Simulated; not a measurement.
# Single-point calculation, with input and output: Ta$_{12}$H$_{5}$CN$_{13}$ (part 2 of 2)

Continued. System: Ta$_{12}$H$_{5}$CN$_{13}$ (slab, 31 atoms in the cell). Method: DFT PBE+D3(BJ), scalar-relativistic, plane waves, PAW, no spin polarisation; cutoff 420 eV, 3×3×1 k-mesh, Gaussian smearing of 0.1 eV. The structure derives from an entry of the Crystallography Open Database. It belongs to a series of runs on one base structure; here: the whole at its places in the relaxed adsorbed structure.

Output, continued:
```
  k-point 1: bands = ["-65.3488", "-65.2957", "-65.2503", "-65.1799", "-65.0814", "-65.0363", "-65.0305", "-64.9750", "-64.9640", "-64.9459", "-64.9171", "-64.8986", "-32.3404", "-32.3014", "-32.2500", "-32.1837", "-32.1240", "-32.1135", "-32.0558", "-32.0439", "-31.9473", "-31.9236", "-31.8862", "-31.8687", "-31.8463", "-31.8299", "-31.7911", "-31.7361", "-31.7138", "-31.6567", "-31.6289", "-31.5646", "-31.5478", "-31.5096", "-31.4723", "-31.4592", "-31.4480", "-31.4145", "-31.3942", "-31.3585", "-31.3527", "-31.3122", "-31.3010", "-31.2941", "-31.2018", "-31.1064", "-31.0673", "-31.0340", "-16.6731", "-13.6403", "-12.8460", "-12.6676", "-12.5926", "-12.4090", "-12.1882", "-12.1805", "-12.0244", "-10.6651", "-10.6169", "-10.0192", "-10.0016", "-9.7232", "-6.7488", "-5.5047", "-5.0197", "-4.6712", "-4.2583", "-4.2200", "-4.2041", "-4.1372", "-4.0013", "-3.9627", "-3.6642", "-3.6349", "-3.1048", "-3.0012", "-2.9669", "-2.5287", "-2.2163", "-2.1839", "-2.1813", "-1.9005", "-1.8649", "-1.8522", "-1.5452", "-1.3494", "-1.3415", "-1.2068", "-1.1285", "-1.0580", "-1.0462", "-0.8622", "-0.7314", "-0.4097", "-0.1023", "-0.0673", "0.1081", "0.2295", "0.4335", "0.4611", "0.8368", "1.2452", "1.4084", "1.4876", "1.6094", "1.6607", "1.7367", "1.9227", "2.0316", "2.2880", "2.4234", "2.4854", "2.5654", "2.6441", "2.9270", "3.1969", "3.7140", "3.7644", "4.0346", "4.6068", "4.8458", "4.9035", "5.2184", "5.3160", "5.3973", "5.5530", "5.6405", "5.7377", "5.8077", "6.0526", "6.0714", "6.1800", "6.3212", "6.4209", "6.5214", "6.5749", "6.6985", "6.8248", "6.9707", "7.0137", "7.0911", "7.1255", "7.1601", "7.2149", "7.4412", "7.4492"]
  k-point 2: bands = ["-65.3503", "-65.2830", "-65.2624", "-65.1791", "-65.0755", "-65.0487", "-65.0201", "-64.9789", "-64.9604", "-64.9372", "-64.9257", "-64.9024", "-32.4183", "-32.2508", "-32.1828", "-32.1539", "-32.0998", "-32.0788", "-32.0291", "-32.0224", "-32.0056", "-31.9046", "-31.8243", "-31.7956", "-31.7690", "-31.7389", "-31.7250", "-31.7163", "-31.7098", "-31.6376", "-31.6323", "-31.6136", "-31.5918", "-31.5816", "-31.5278", "-31.5157", "-31.4994", "-31.4843", "-31.4593", "-31.4139", "-31.3468", "-31.3042", "-31.3024", "-31.2999", "-31.2598", "-31.2223", "-31.0182", "-30.9763", "-16.6732", "-13.5545", "-12.7196", "-12.6894", "-12.5171", "-12.3814", "-12.3284", "-12.1747", "-12.0534", "-10.6944", "-10.6342", "-10.0288", "-10.0244", "-9.7625", "-6.7345", "-5.5085", "-4.8589", "-4.4476", "-4.4343", "-4.3002", "-4.2973", "-4.2125", "-4.1547", "-3.9939", "-3.2033", "-3.0899", "-2.9235", "-2.8163", "-2.7943", "-2.6740", "-2.5561", "-2.1574", "-2.1131", "-2.0404", "-1.9347", "-1.8282", "-1.7611", "-1.7429", "-1.5965", "-1.5307", "-1.0857", "-0.9482", "-0.9122", "-0.8209", "-0.7521", "-0.6595", "-0.5491", "-0.4330", "-0.2969", "0.3873", "0.6483", "0.8873", "1.2241", "1.3306", "1.3436", "1.4077", "1.5559", "1.8588", "1.8776", "1.9042", "2.2482", "2.3598", "2.5548", "2.5767", "2.7203", "2.7926", "3.1768", "3.2371", "3.5212", "3.8738", "4.0218", "4.2091", "4.6660", "4.8846", "5.1432", "5.2504", "5.5499", "5.7284", "5.8196", "5.9093", "5.9260", "6.0478", "6.1168", "6.2530", "6.2912", "6.3814", "6.6181", "6.7248", "6.7643", "6.8217", "6.8903", "6.9914", "7.0504", "7.1266", "7.2129", "7.2926", "7.3846", "7.4240"]
  k-point 4: bands = ["-65.3461", "-65.2847", "-65.2616", "-65.1825", "-65.0698", "-65.0436", "-65.0263", "-64.9830", "-64.9528", "-64.9347", "-64.9285", "-64.9103", "-32.2834", "-32.1512", "-32.1165", "-32.0640", "-32.0364", "-32.0163", "-31.9900", "-31.9710", "-31.9516", "-31.9248", "-31.8625", "-31.8226", "-31.7883", "-31.7540", "-31.7318", "-31.7138", "-31.6911", "-31.6655", "-31.6563", "-31.6402", "-31.6175", "-31.5765", "-31.5653", "-31.5335", "-31.5163", "-31.4875", "-31.4408", "-31.4130", "-31.3780", "-31.3588", "-31.3338", "-31.3169", "-31.2819", "-31.2416", "-31.1773", "-31.1304", "-16.6701", "-13.2864", "-12.7281", "-12.6375", "-12.5471", "-12.4863", "-12.2737", "-12.1956", "-12.1828", "-10.6339", "-10.4538", "-9.9989", "-9.9958", "-9.9897", "-6.7470", "-5.5015", "-4.6714", "-4.1974", "-4.0382", "-3.9316", "-3.9127", "-3.8918", "-3.8289", "-3.7335", "-3.3565", "-3.1561", "-3.1056", "-2.7378", "-2.6524", "-2.5877", "-2.4664", "-2.3152", "-2.2295", "-2.2105", "-2.1395", "-2.1023", "-1.7982", "-1.7185", "-1.6536", "-1.6138", "-1.5573", "-1.3558", "-1.2708", "-0.8184", "-0.8032", "-0.4594", "-0.4449", "0.0043", "0.0095", "0.1297", "0.4863", "0.5643", "1.1509", "1.3122", "1.3673", "1.5417", "1.6330", "1.6639", "1.7875", "1.8654", "1.9732", "2.1812", "2.4198", "2.5056", "2.6522", "2.7267", "2.9189", "2.9940", "3.3042", "3.5383", "4.0942", "4.7303", "4.9057", "5.0450", "5.1799", "5.3741", "5.4499", "5.6075", "5.6915", "5.9153", "5.9896", "6.1407", "6.2162", "6.3042", "6.3561", "6.4533", "6.5094", "6.5614", "6.6561", "6.8136", "6.9355", "7.0649", "7.1032", "7.1771", "7.2166", "7.2836", "7.3365", "7.4304"]
```

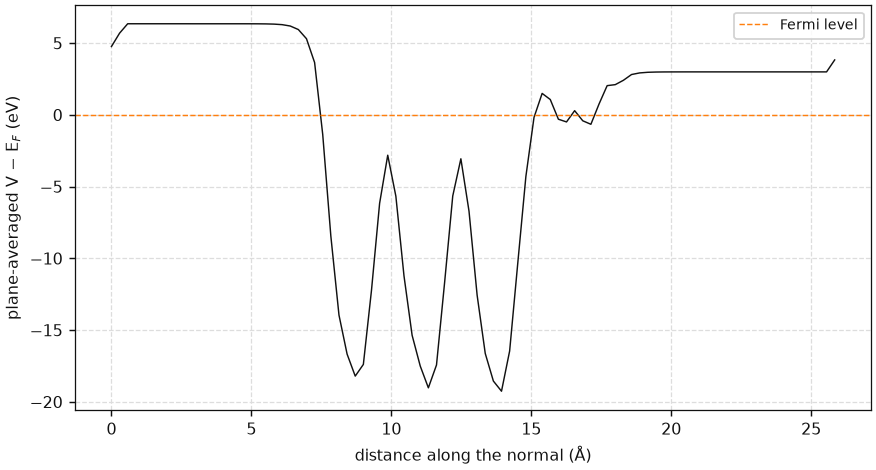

Figure 1. Plane average of the electrostatic potential energy of an electron across the cell, from the Fermi level. The vacuum level lies 2.99 eV above the Fermi level on the upper side and 6.35 eV on the lower.

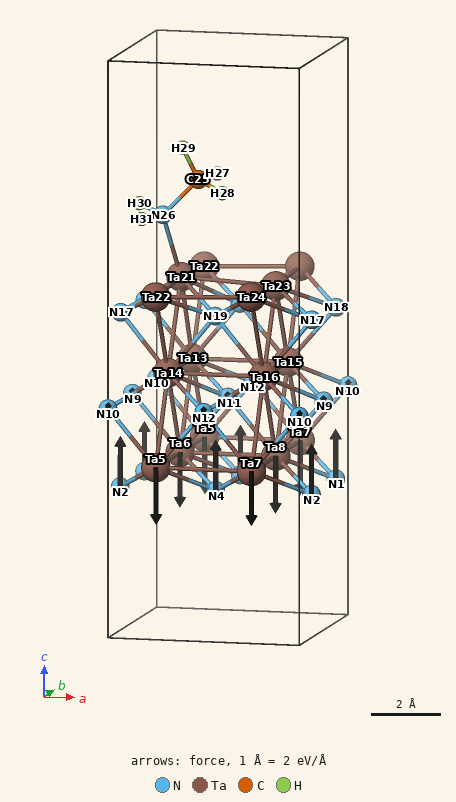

Figure 2. Forces on the atoms as black arrows (ball-and-stick view of the cell of the calculation, with the vacuum cut short, seen slightly off an axis; atoms are numbered from 1 in the order of the input); the smallest are left out. The largest act on Ta8 (3.42 eV/Å); Ta5 (3.41 eV/Å); Ta6 (3.28 eV/Å); Ta7 (3.25 eV/Å), among others. The geometry is not a stationary point of this energy.

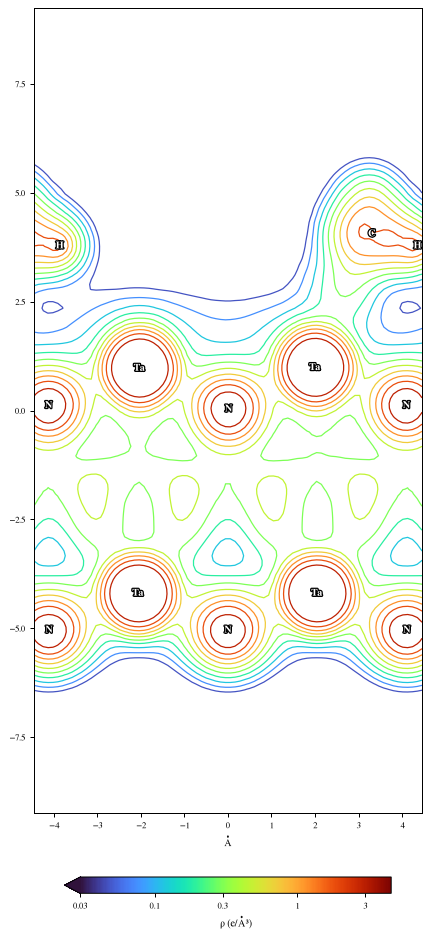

Figure 3. Valence electron density on the (110) plane of the calculation cell, a cut from vacuum to vacuum. Atoms in the plane: N, Ta, C and H. C–H (1.10 Å): ρ is about 2 e/Å³ halfway. Ta–N (2.21 Å): ρ at the midpoint is about 0.56 e/Å³. Ta–N (2.22 Å): ρ is about 0.59 e/Å³ halfway. Ta–N (2.27 Å): ρ is about 0.5 e/Å³ halfway. The density dies away to nearly zero in the vacuum. The fields are those of the smooth PAW valence density.

This output came from the following input.

Input:
```yaml
crystal:
  lattice:
    - [5.7615861975, 0.0, 0.0]
    - [0.0, 5.8570264691, 0.0]
    - [0.0, 0.0, 26.132222665]
  atoms:
    - { symbol: "N", position: [0.0, 0.75, 0.3061354598] }
    - { symbol: "N", position: [0.0, 0.25, 0.3061354598] }
    - { symbol: "N", position: [0.5, 0.75, 0.3061354598] }
    - { symbol: "N", position: [0.5, 0.25, 0.3061354598] }
    - { symbol: Ta, position: [0.25, 0.0, 0.3384859017] }
    - { symbol: Ta, position: [0.25, 0.5, 0.3384859017] }
    - { symbol: Ta, position: [0.75, 0.0, 0.3384859017] }
    - { symbol: Ta, position: [0.75, 0.5, 0.3384859017] }
    - { symbol: "N", position: [0.0, 0.5, 0.4031867856] }
    - { symbol: "N", position: [0.0, 0.0, 0.4031867856] }
    - { symbol: "N", position: [0.5, 0.5, 0.4031867856] }
    - { symbol: "N", position: [0.5, 0.0, 0.4031867856] }
    - { symbol: Ta, position: [0.2499938054, 0.7505025269, 0.4359827958] }
    - { symbol: Ta, position: [0.2497918438, 0.2506382346, 0.4372167788] }
    - { symbol: Ta, position: [0.7500721069, 0.7494501738, 0.4363197952] }
    - { symbol: Ta, position: [0.750019399, 0.2492940707, 0.437199348] }
    - { symbol: "N", position: [0.0024532811, 0.2505626572, 0.5035400849] }
    - { symbol: "N", position: [0.0022444545, 0.7488699869, 0.5004237124] }
    - { symbol: "N", position: [0.4974941914, 0.2499365034, 0.5035045986] }
    - { symbol: "N", position: [0.4974705842, 0.7498367801, 0.5002994221] }
    - { symbol: Ta, position: [0.2512543426, 0.5121765728, 0.5368274864] }
    - { symbol: Ta, position: [0.2495483413, -0.0033460741, 0.531762632] }
    - { symbol: Ta, position: [0.7492241275, 0.500236867, 0.5310857729] }
    - { symbol: Ta, position: [0.7500785247, -0.007685251, 0.536193707] }
    - { symbol: C, position: [0.3873829388, 0.3342703074, 0.6543184595] }
    - { symbol: "N", position: [0.2085854183, 0.3066053828, 0.6137987826] }
    - { symbol: H, position: [0.4412131078, 0.5137568577, 0.6553307549] }
    - { symbol: H, position: [0.5387965692, 0.2307268134, 0.6437179269] }
    - { symbol: H, position: [0.3190076713, 0.2805629528, 0.6917404045] }
    - { symbol: H, position: [0.0615064714, 0.4006093626, 0.6224048515] }
    - { symbol: H, position: [0.1402335829, 0.1393431852, 0.614296568] }
basis:
  ecutwfc: 420
kpoints:
  mp_grid: { grid: [3, 3, 1] }
hamiltonian:
  xc: pbe
  dispersion: d3bj
scf:
  occupations: { method: gaussian, width: 0.1 }
output:
  forces: true
  eigenvalues: true
  write_density: true
  volumetric_format: npy
efield:
  axis: 3
  dipole_correction: true
  ramp_width: 0.04
```

Run as:
```bash
dft run input.yaml --threads 4 --pin off --max-ram 10240MiB --backend cpu --events-out ev --progress --plain --runs-dir out
```

Summary:

```csv
quantity,value
outcome,converged
electrons treated,230
free energy,−124534.4283 eV
"work function, top face",2.99 eV
"work function, bottom face",6.35 eV
Fermi energy,3.057 eV
gap on the k-point mesh,none (metallic)
work function (upper face),2.99 eV
largest force (length of the vector),3.418 eV/Å
hardware,"4 threads of Intel Xeon (Sapphire Rapids), 32 GiB of memory available, shared host"
wall time,16 s (CPU time 63 s)
peak memory,2.5 GiB
```

Notes:

Spin–orbit coupling is left out, which matters for Ta.
